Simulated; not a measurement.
**Single-point calculation of ZrO2 (part 1 of 2)**

- system: ZrO2 (P2₁/c, 24 atoms in the cell)
- method: DFT, PBE, plane waves, PAW, spin-polarised

The structure derives from a Materials Project entry.

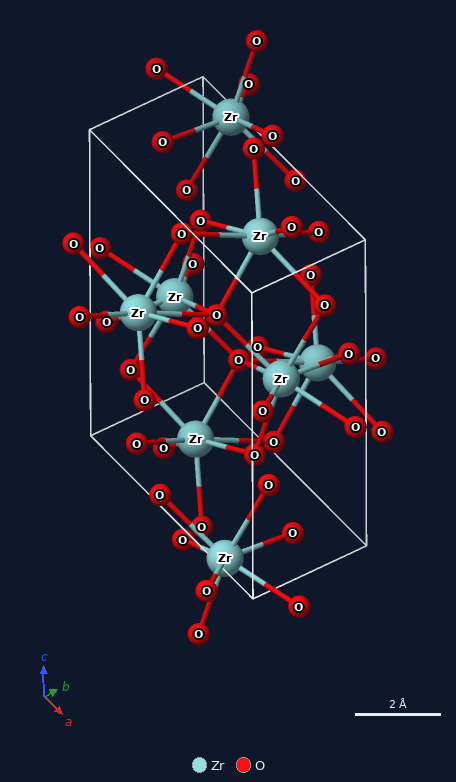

**Figure 1.** The structure (ball-and-stick view of the cell of the calculation, seen slightly off an axis; bonded neighbours outside the cell are drawn too). An atom can appear more than once, as a periodic image. Near neighbours in the periodic cell (some may lie outside the picture): Zr has 7 O at 2.06 to 2.30 Å; O has 3 Zr at 2.06 to 2.17 Å; O has 4 Zr at 2.17 to 2.30 Å.

Input
```yaml
crystal:
  lattice:
    - [-4.2974407752, 0.0, -5.2917550981]
    - [5.189566491, 5.2420801573, -0.0119863926]
    - [5.189566491, -5.2420801573, -0.0119863926]
  atoms:
    - { symbol: Zr, position: [0.2100338411, 0.4452362342, 0.4890297921], spin: 0.5 }
    - { symbol: Zr, position: [0.2100338411, 0.9452362342, 0.9890297921], spin: -0.5 }
    - { symbol: Zr, position: [0.7100338411, 0.4890297921, 0.9452362342], spin: 1.0 }
    - { symbol: Zr, position: [0.7100338411, 0.9890297921, 0.4452362342], spin: -1.0 }
    - { symbol: Zr, position: [0.2899661589, 0.0109702079, 0.5547637658], spin: -0.5 }
    - { symbol: Zr, position: [0.2899661589, 0.5109702079, 0.0547637658], spin: -4.0 }
    - { symbol: Zr, position: [0.7899661589, 0.0547637658, 0.0109702079], spin: 0.5 }
    - { symbol: Zr, position: [0.7899661589, 0.5547637658, 0.5109702079], spin: -2.0 }
    - { symbol: O, position: [0.1499981709, 0.6943158901, 0.5206663143], spin: -4.0 }
    - { symbol: O, position: [0.1499981709, 0.1943158901, 0.0206663143], spin: -0.5 }
    - { symbol: O, position: [0.6499981709, 0.0206663143, 0.6943158901], spin: -1.0 }
    - { symbol: O, position: [0.6499981709, 0.5206663143, 0.1943158901], spin: 4.0 }
    - { symbol: O, position: [0.9755306549, 0.3906502651, 0.1338962517], spin: 2.0 }
    - { symbol: O, position: [0.9755306549, 0.8906502651, 0.6338962517], spin: 1.0 }
    - { symbol: O, position: [0.5244693451, 0.3661037483, 0.6093497349], spin: 2.0 }
    - { symbol: O, position: [0.5244693451, 0.8661037483, 0.1093497349], spin: -0.5 }
    - { symbol: O, position: [0.4755306549, 0.1338962517, 0.8906502651], spin: -2.0 }
    - { symbol: O, position: [0.4755306549, 0.6338962517, 0.3906502651], spin: 0.5 }
    - { symbol: O, position: [0.0244693451, 0.1093497349, 0.3661037483], spin: 2.0 }
    - { symbol: O, position: [0.0244693451, 0.6093497349, 0.8661037483], spin: -0.5 }
    - { symbol: O, position: [0.3500018291, 0.4793336857, 0.8056841099], spin: -4.0 }
    - { symbol: O, position: [0.3500018291, 0.9793336857, 0.3056841099], spin: -0.5 }
    - { symbol: O, position: [0.8500018291, 0.8056841099, 0.9793336857], spin: 0.5 }
    - { symbol: O, position: [0.8500018291, 0.3056841099, 0.4793336857], spin: -0.5 }
basis:
  ecutwfc: 420
  xc_grid: 2
kpoints:
  mp_grid: { grid: [2, 2, 2], shift: [0.5, 0.5, 0.5] }
hamiltonian:
  xc: pbe
scf:
  occupations: { method: gaussian, width: 0.02 }
output:
  forces: true
  eigenvalues: true
  stress: true
magnetization:
  spin_polarized: true
```

Launch command:
```bash
dft run input.yaml --threads 8 --pin off --max-ram 16384MiB --backend cpu --events-out ev --progress --plain --runs-dir out
```

What the program printed
```
Warning: where an SCF of this run starts from atoms to list the orders of its open shells, Zr (site 5, from 0) starts with -2.00 μB on its 4d shell, in the place of the -4.00 μB that the deck gives it: its open shells can hold no more by Hund's first rule. To start from spheres of the given moment, type scf.initial_density.shell_occupations: []
Warning: where an SCF of this run starts from atoms to list the orders of its open shells, O (sites 8, 20, from 0) starts with -2.00 μB on its 2p shell, in the place of the -4.00 μB that the deck gives it: its open shells can hold no more by Hund's first rule. To start from spheres of the given moment, type scf.initial_density.shell_occupations: []
Warning: where an SCF of this run starts from atoms to list the orders of its open shells, O (site 11, from 0) starts with 2.00 μB on its 2p shell, in the place of the 4.00 μB that the deck gives it: its open shells can hold no more by Hund's first rule. To start from spheres of the given moment, type scf.initial_density.shell_occupations: []
Engine: dft, aarch64-unknown-linux-gnu
Pseudopotentials: kind: paw
Pseudopotential: Zr, paw, valence charge 12, recommended cutoff 420 eV (normal), Zr.paw
Pseudopotential: O, paw, valence charge 6, recommended cutoff 420 eV (normal), O.paw
Functional definition: PBE
  parameter kappa = 0.804
  parameter beta = 0.06672455060314922
  exchange = pbe_x(kappa = kappa, mu = beta*pi^2/3)
  correlation = pbe_c(beta = beta)
Crystal: 24 atoms, lattice volume = 288.455 Å³
Basis set: ecut = 420 eV, 5661 PW (Γ), exchange–correlation on 96×100×100 points (8 copies of the dense FFT grid, shifted against one another)
Bands: 138, of which v1, the nominal top of the filled ones, is band 96 counted from 1 (95 counted from 0)
Symmetry: 1 space group operations
Space group: P1 (ITA 1), of the structure as read, at distance tolerance 6.6e-5 Å
Magnetic group: BNS 1.1 (UNI 1), of the structure as read, at distance tolerance 6.6e-5 Å
k-points: 4 of 8 (time reversal used)
Non-local potential: Zr, projectors of the file, l = 0: 3, l = 1: 2, l = 2: 2, l = 3: 2
Non-local potential: O, projectors of the file, l = 0: 2, l = 1: 2, l = 2: 1
PAW form: soft (Blöchl's): semilocal exchange-correlation on the pseudo side does not see the compensation charge
PAW one-centre angular grid: Zr, 590 points (default); XC on 64 Gauss nodes
PAW one-centre angular grid: O, 110 points (default); XC on 64 Gauss nodes
Initial density: superposition of atomic densities (chi_scale 0.1, normalization cell, long waves kept (reshape's long-wave potential 0.02 eV rms))
Starting moments: Σ|m| = 35.5 μB on 24 of 24 sites
Initial wavefunctions: pseudopotential atomic-orbital guess
Functional: x = pbe(κ = 0.804, μ = 0.2195149727645171), c = pbe(β = 0.06672455060314922)
SCF iter   1: F=—  HF=-42566.951200 eV  |F-HF|=—  |Δ(HF+E_count)|=         —  Δρ=1.02e-1 (↑1.02e-1 ↓9.77e-2)  dr2=1.20e1  dr2_m=2.37e1  M=0.000 μB ∫|m|=2.298 μB  β_m=0.30  ethr=3.10e-3  ⟨swp⟩=5.8  Hψ=3968  notcnv=0  defer=158
Mixer restart at iter 1: flushing history
preconditioner: auto → Resta (q_TF=auto, 2.549 Å⁻¹)  ε∞=5.4  [insulator: Δε(μ)=2.098 eV  Ē_g=11.843 eV  σ=0.020 eV  W_gap=1.00  n_scr=76 (ndim 8)  ℏωp=24.7 eV  f_vac=0.000  D(μ)=0.00/eV (n_scr^D=0)  ε∞_Penn≈5.4]
spin=Collinear: Resta preconditioning applied to the charge; magnetization (m = ρ↑ − ρ↓) channel mixes plain (no charge-response kernel on spin).
SCF iter   2: F=—  HF=-42571.661323 eV  |F-HF|=—  |Δ(HF+E_count)|=    4.71e0  Δρ=7.23e-2 (↑7.23e-2 ↓7.02e-2)  dr2=4.50e0  dr2_m=1.25e1  M=0.000 μB ∫|m|=1.753 μB  β_m=0.63  ethr=3.10e-3  ⟨swp⟩=2.0  Hψ=1330  notcnv=0  defer=278
SCF iter   3: F=—  HF=-42591.479347 eV  |F-HF|=—  |Δ(HF+E_count)|=    1.98e1  Δρ=1.42e-2 (↑1.37e-2 ↓1.42e-2)  dr2=8.69e-1  dr2_m=3.11e-1  M=0.000 μB ∫|m|=0.422 μB  β_m=0.73  ethr=2.34e-3  ⟨swp⟩=2.0  Hψ=1672  notcnv=0  defer=278
SCF iter   4: F=—  HF=-42592.238832 eV  |F-HF|=—  |Δ(HF+E_count)|=   7.59e-1  Δρ=3.95e-3 (↑3.95e-3 ↓3.94e-3)  dr2=1.65e-1  dr2_m=4.35e-3  M=0.000 μB ∫|m|=0.098 μB  β_m=0.87  ethr=4.53e-4  ⟨swp⟩=2.2  Hψ=1687  notcnv=0  defer=287
SCF iter   5: F=—  HF=-42592.254652 eV  |F-HF|=—  |Δ(HF+E_count)|=   1.58e-2  Δρ=1.10e-3 (↑1.10e-3 ↓1.08e-3)  dr2=1.37e-2  dr2_m=1.52e-5  M=0.000 μB ∫|m|=0.004 μB  β_m=0.93  ethr=8.58e-5  ⟨swp⟩=3.1  Hψ=1735  notcnv=0  defer=287
SCF iter   6: F=—  HF=-42592.270012 eV  |F-HF|=—  |Δ(HF+E_count)|=   1.54e-2  Δρ=3.44e-4 (↑3.44e-4 ↓3.36e-4)  dr2=1.62e-3  dr2_m=9.35e-7  M=0.000 μB ∫|m|=0.002 μB  β_m=0.97  ethr=7.13e-6  ⟨swp⟩=2.0  Hψ=1601  notcnv=0  defer=287
SCF iter   7: F=—  HF=-42592.270837 eV  |F-HF|=—  |Δ(HF+E_count)|=   8.25e-4  Δρ=1.71e-4 (↑1.69e-4 ↓1.71e-4)  dr2=2.74e-4  dr2_m=7.01e-8  M=0.000 μB ∫|m|=0.000 μB  β_m=0.92  ethr=8.45e-7  ⟨swp⟩=2.0  Hψ=1617  notcnv=0  defer=287
SCF iter   8: F=—  HF=-42592.270944 eV  |F-HF|=—  |Δ(HF+E_count)|=   1.07e-4  Δρ=3.65e-5 (↑3.65e-5 ↓3.51e-5)  dr2=1.50e-5  dr2_m=2.73e-7  M=0.000 μB ∫|m|=0.001 μB  β_m=0.96  ethr=1.42e-7  ⟨swp⟩=2.0  Hψ=1616  notcnv=0  defer=287
SCF iter   9: F=—  HF=-42592.270750 eV  |F-HF|=—  |Δ(HF+E_count)|=   1.94e-4  Δρ=7.03e-6 (↑7.03e-6 ↓6.57e-6)  dr2=3.60e-7  dr2_m=2.36e-8  M=0.000 μB ∫|m|=0.000 μB  β_m=0.98  ethr=7.80e-9  ⟨swp⟩=2.0  Hψ=1794  notcnv=0  defer=287
SCF iter  10: F=—  HF=-42592.270750 eV  |F-HF|=—  |Δ(HF+E_count)|=   5.00e-7  Δρ=1.59e-6 (↑1.59e-6 ↓1.59e-6)  dr2=2.96e-8  dr2_m=7.45e-11  M=0.000 μB ∫|m|=0.000 μB  β_m=0.99  ethr=1.87e-10  ⟨swp⟩=2.0  Hψ=1592  notcnv=0  defer=287
SCF iter  11: F=-42592.270750 eV  HF=-42592.270750 eV  |F-HF|=3.16e-9  |Δ(HF+E_count)|=   2.68e-8  Δρ=8.86e-7 (↑8.86e-7 ↓8.25e-7)  dr2=6.90e-9  dr2_m=4.31e-11  M=0.000 μB ∫|m|=0.000 μB  ethr=1.54e-11  ⟨swp⟩=9.1  Hψ=5168  notcnv=0
SCF 1 converged in 11 iterations: F = -42592.270750 eV  dr2 = 6.90e-9
  greatest PAW one-centre occupation: 0.995 electrons in one spin orbital (limit 2), on the Zr atom at site 5 (counted from 0), in its partial waves of l = 0
```

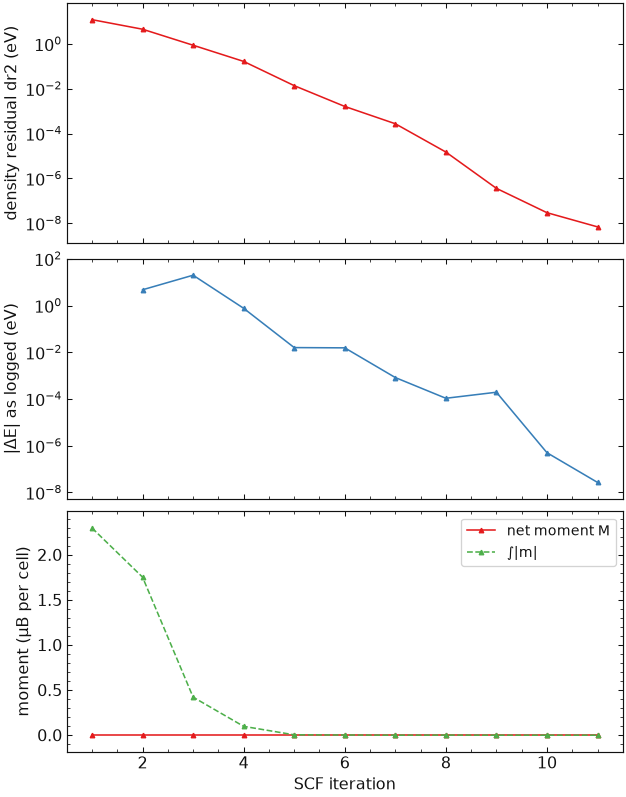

**Figure 2.** Convergence of the self-consistent field: density residual dr2, size of the energy change and magnetic moment against the SCF iteration. The residual falls at every step. The net moment stays at 0.0 μB per cell, and ∫|m| falls to zero.

```
WARN: the starting moments were not kept: the SCF closed with an absolute magnetisation of 9.8e-6 μB, where they sum to 35.5 μB in size (24 sites). That is at most 0.1 of that sum. Measured as dr2_m measures the in/out step, that magnetisation stands 8.2e-12 eV from none, at or under the dr2_threshold of 1.0e-7 eV: it is no larger than a step whose dr2_m would equal this threshold. The system may hold no moment; this SCF shows only that its start led to no more than that. To try another start: raise the starting moments (crystal.atoms[].spin, magnetization.per_species, magnetization.initial_magnetization, or on a non-collinear deck that types none of these the spinor_matrix: blocks that start its atoms; where the total moment is fixed, keep their sum and leave initial_magnetization as it is; typed ones take the place of any that the run laid by itself, positive ones on a crystal's lanthanoids without a Hubbard term where scf.initial_density.shell_occupations: [] is typed) or, if the notice of its spin-set hold's release reads "site moments contracting" or "site moments show no strong build", lengthen the hold (scf.mixing.spin_hold: { on: { confirm: 4 } }). Each may lead to a state that holds a moment. A second SCF, from the converged charge density, with the starting moments and any scf.initial_density.shell_occupations laid on it anew, would have followed, and was not run: the deck does not ask for one (magnetization.retry_lost_moments is false, the default). To let it run, set magnetization.retry_lost_moments: true and run the deck again, where that key's refused combinations let it; where memory then withholds it, that run's warning says so.
SCF converged after 11 iterations
Magnetization: 0.0000 μB (96.0000 up, 96.0000 down)
Absolute magnetization: 0.0000 μB (∫|ρ↑−ρ↓|, with the PAW one-centre terms)
Spin contamination: 0.0000 ħ² per cell (⟨S²⟩ above its minimum at these occupations)
Per-site moments (μB) at R_I (Å): [(-2.154888587238571e-8, 0.8487981962779952), (-5.083893345044206e-9, 0.848798196277995), (-7.126626053025112e-8, 0.848798196277995), (-6.834352309953281e-8, 0.8487981962779955), (2.221587189677179e-10, 0.8487981962779952), (-8.45842241415799e-8, 0.8487981962779956), (-1.958556704521365e-8, 0.848798196277995), (-1.368582170071847e-7, 0.8487981962779955), (-4.987623180094543e-7, 0.8487981962779952), (-5.589477845189822e-8, 0.8487981962779956), (-2.4102510000046777e-7, 0.848798196277995), (6.236333605226058e-7, 0.8487981962779955), (5.100003036047739e-7, 0.8936277729973163), (3.786353211800185e-7, 0.893627772997316), (5.473215328652232e-7, 0.8936277729973162), (-2.4757626180925442e-8, 0.893627772997316), (-5.286098446443214e-7, 0.893627772997316), (2.479269366995385e-7, 0.8936277729973158), (4.962888684930124e-7, 0.8936277729973158), (-5.109598564864867e-8, 0.893627772997316), (-5.483421263084656e-7, 0.8487981962779952), (-6.295702561826978e-8, 0.848798196277995), (8.495023590447471e-8, 0.848798196277995), (-3.8729600182114573e-8, 0.8487981962779955)]
Free energy (F): -42592.270750 eV
Harris-Foulkes:  -42592.270750 eV  (|F-HF|=3.16e-9)
Internal energy: -42592.270750 eV  (E = F + TS)
E sigma→0 (E₀):  -42592.270750 eV
Fermi energy:    12.033448 eV
--- Per-component energies (eV) ---
  E_band       = -796.049840
  E_kinetic    = 5488.235695
  E_local      = -10332.703469  (includes V_loc(G=0)·N_el)
  E_nonlocal   = 1370.995205
  E_hartree    = 3466.343769
  E_xc         = -2490.923181
  E_vxc        = -3055.884110  (∫ρ·V_xc dr)
  E_paw        = -26150.518378  (= ΣΔE_a)
  E_vpaw       = -1199.421811  (= ΣTr[D̂ρ^β])
  E_aug_tail   = 0.039784  (compensation charges beyond the density's cutoff)
  E_ewald      = -13943.740175
  E_smearing   = -0.000000  (= −TS)
  E_closure    = -0.000000  (closes the sum)
  Σ components = -42592.270750   (vs F -42592.270750, Δ=0.00e0)
```

Cost: the run behind this (24 atoms in its input) took 37 s of wall time on 8 threads of Arm Neoverse V1, with a peak memory of 1.7 GiB. The host was shared, so the time is rough. The program was a development build.
